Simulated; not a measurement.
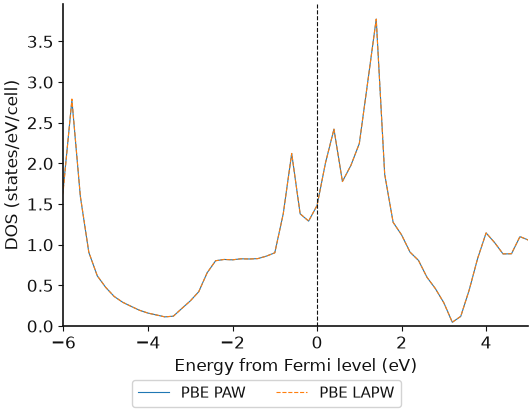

Total densities of states of VH$_{2}$, space group Fm-3m, 3 atoms in the cell, by two methods on the same cell. Each is counted from its own Fermi level.

How do the methods compare?

Answer. PBE PAW gives a metal with about 1.6 states per eV and cell at the Fermi level and PBE LAPW gives a metal with about 1.6 states per eV and cell at the Fermi level.

Settings. PBE PAW: DFT, PBE, PAW with the program's default frozen-core files, scalar-relativistic, spin-polarised, 13×13×13 k mesh, 420 eV cutoff, Fermi-Dirac smearing of 0.08 eV. PBE LAPW: DFT, PBE, all-electron LAPW, scalar-relativistic, spin-polarised, 13×13×13 k mesh, Fermi-Dirac smearing of 0.08 eV.

Some starting moments didn't survive the run.

Run times: of two timed runs behind this (inputs of 3 atoms), the shorter took 15 s of wall time and the longer 21 s, on one thread (processor not recorded). The program was a development build.
